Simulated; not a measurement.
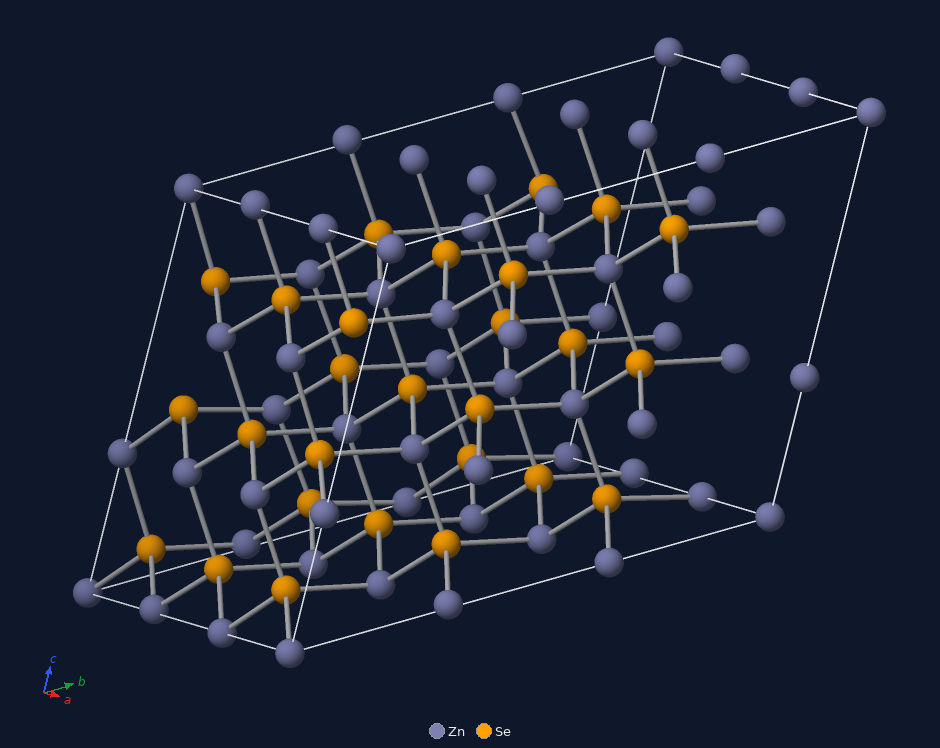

A ball-and-stick rendering, viewed slightly off an axis. The wireframe shows the simulation cell.

Cell constants: a = 12.159 Å, b = 12.159 Å, c = 12.159 Å, α = 60.00°, β = 60.00°, γ = 60.00°.

The composition is Zn₂₆Se₂₇.

Q: How many neighbours does Zn have, and of what kind?

A: Each Zn has four Se in a tetrahedral arrangement at about 2.4 to 2.5 Å.

Q: Describe the bonded network.

A: The bonds build a three-dimensional framework.

Starting structure: a structure listed in the Materials Project, repeated into a supercell with a point defect put in. The atoms were relaxed in a fixed cell with DFT PBE, scalar-relativistic, plane waves, PAW.

Cost: the PBE relaxation behind this took 11 min of wall time on 8 threads of Intel Xeon Platinum 8259CL (Skylake/Cascade Lake). Shared host; development build.
